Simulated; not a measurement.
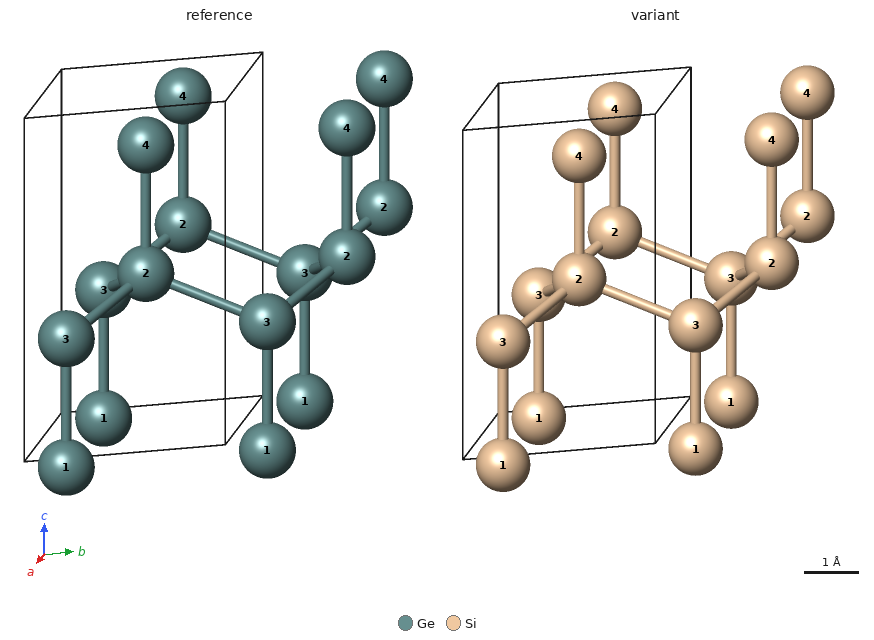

Left: solid Ge (set up in P6_3/mmc). Right: the same structure after one change, at the same scale. A ball-and-stick model of the cell of the calculation, repeated 2 × 2 × 1 with one cell outlined, seen slightly off an axis.

Method: DFT PBEsol, scalar-relativistic, plane waves, PAW. Settings: plane-wave cutoff 420 eV; k-point mesh 12 × 12 × 6; occupations gaussian; no spin polarisation. Smearing widths differ between the runs.

Q: What was changed?

A: Every germanium atom is replaced by silicon, which gives Si. Cell and atoms are relaxed again (to zero pressure within 0.1 GPa, forces under 0.01 eV/Å).

Q: And its effect?

A: The volume per atom goes from 22.82 to 20.03 Å³. Cell: a = b 3.997 → 3.825 Å (−4.3 %), c 6.596 → 6.325 Å (−4.1 %). Volume −12.2 %. The space group stays P6_3/mmc (No. 194).

Time and hardware: of two of the runs behind this (PBEsol cell relaxation), the shorter took 30 s of wall time and the longer 32 s, on 1 to 2 threads of Intel Xeon Platinum 8175M (Skylake/Cascade Lake) or Intel Xeon Platinum 8259CL (Skylake/Cascade Lake). Shared hosts; development build.
